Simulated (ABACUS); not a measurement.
**Energy of ErSi₂ along an even scaling of the cell**

System: ErSi₂ (P6/mmm, 3 atoms in the cell).
Method: Kohn-Sham DFT of a periodic cell, PBE, PseudoDojo NC SR 0.4.1 PBE standard, lanthanides 3+ (f in core), spin-polarised (ABACUS 3.10.1).

The 7 runs differ only in the geometry, by an even scaling of the cell at fixed fractional positions. The structure derives from a Materials Project entry.

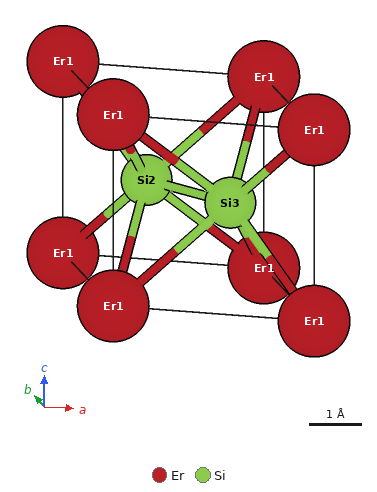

Figure 1. The structure of run 4 (ball-and-stick view of the cell of the calculation, seen slightly off an axis; atoms are numbered from 1 in the order of the input).

## Input of run 4
```
INPUT_PARAMETERS
suffix              ErSi2
calculation         scf
basis_type          pw
pseudo_dir          ./
symmetry            1
dft_functional      pbe
ecutwfc             57
pseudo_rcut         10
nspin               2
nbands              14
ks_solver           dav
smearing_method     fd
smearing_sigma      0.00367493
scf_thr             1e-08
scf_nmax            100
mixing_type         broyden
mixing_beta         0.4
cal_force           1
cal_stress          1
kpar                4
```

## File STRU of run 4
```
ATOMIC_SPECIES
Er 167.2590 Er.upf
Si 28.0850 Si.upf

LATTICE_CONSTANT
1.8897261246

LATTICE_VECTORS
4.0700706060 0.0000000000 0.0000000000
-2.0350353030 3.5247845400 0.0000000000
0.0000000000 0.0000000000 3.8615268000

ATOMIC_POSITIONS
Direct

Er
0.0
1
0.0000000000 0.0000000000 0.0000000000 1 1 1 mag 0

Si
0.0
2
0.3333333333 0.6666666667 0.5000000000 1 1 1 mag 0
0.6666666667 0.3333333333 0.5000000000 1 1 1 mag 0
```

## File KPT of run 4
```
K_POINTS
0
Gamma
8 8 7 0 0 0
```

Command:
```bash
OMP_NUM_THREADS=1 mpirun -np 4 abacus > log
```

Run 6 differs from it as follows:
```diff
-4.0700706060 0.0000000000 0.0000000000
--2.0350353030 3.5247845400 0.0000000000
-0.0000000000 0.0000000000 3.8615268000
+4.1236303087 0.0000000000 0.0000000000
+-2.0618151543 3.5711686031 0.0000000000
+0.0000000000 0.0000000000 3.9123421905
```

## Results, with one run withheld

```csv
run,volume per atom (Å³),"free energy per atom, from the lowest run given (meV)",pressure (GPa)
1,17.358,26.69,7.24
2,17.727,12.85,4.83
3,18.097,4.13,2.75
4,18.466,0.00,0.85
5,18.835,0.01,−0.84
6,19.205,?,?
7,19.574,10.69,−3.70
```

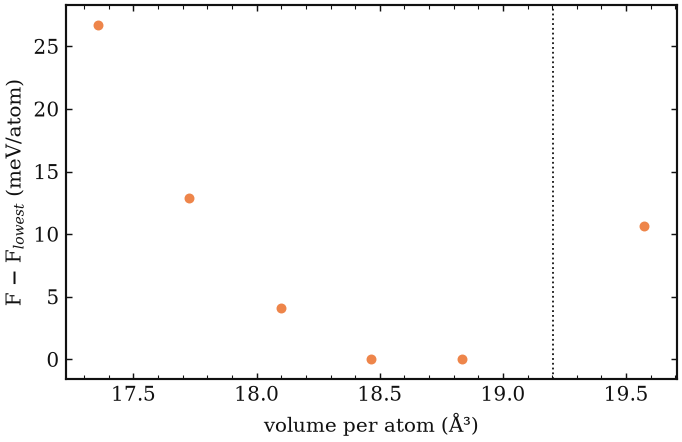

Figure 2. Free energy per atom of the runs given; the dotted line marks run 6.

Estimate the energy of run 6 from the others.

A cubic polynomial in V^(−2/3) (the Birch–Murnaghan form), fitted to the 6 runs given, misses them by at most 0.01 meV per atom. With x = V^(−2/3) − 0.14390 Å⁻², it reads F = 1.1269 + 1889.7 x + 5.5781e+05 x² + 1.0333e+06 x³ (meV per atom). At run 6 it gives 3.70 meV per atom, and the run itself gives 3.71. The slope of the fit gives a pressure −dF/dV of −2.34 GPa there, and the run prints −2.35 GPa. The fit has its minimum at 18.649 Å³ per atom, where V d²F/dV² gives 85.3 GPa. Cell shape and fractional positions are held, so this is the stiffness under even scaling; the relaxed bulk modulus wasn't computed.

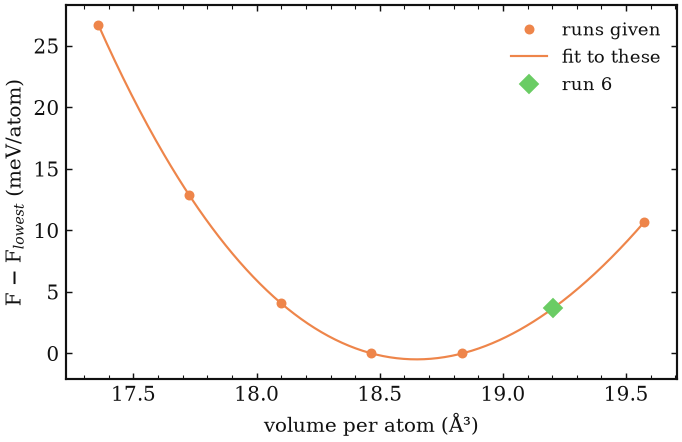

Figure 3. The fit and the withheld run.

## Some lines of the output (run 6)
```
[...]
 E_Fermi        0.7973007147         10.8478327393
 E_Fermi        0.7992561146         10.8744373206
 E_Fermi        0.7998252185         10.8821803750
 E_Fermi        0.7994987619         10.8777387053
 E_Fermi        0.7994881716         10.8775946175
 E_Fermi        0.7995427662         10.8783374145
 E_Fermi        0.7995603275         10.8785763483
 E_Fermi        0.7995528130         10.8784741090
 E_KS(sigma->0) -107.3160796646      -1460.1101704598
 E_Fermi        0.7995554318         10.8785097388
 final etot is -1460.1205432 eV
 EFERMI = 10.878509739 eV
 TOTAL-PRESSURE: -23.482025 KBAR
 !FINAL_ETOT_IS -1460.1205431579987817 eV
```

Notes: Points of doubt noted for this run: f electrons in core.

Time and hardware: 7 timed runs behind this (PBE equation of state; inputs of 3 atoms) needed 14 to 15 s of wall time each (median 14 s), on 4 MPI ranks of Intel Xeon Platinum 8559C (Emerald Rapids). The hosts were shared, so the times are rough.
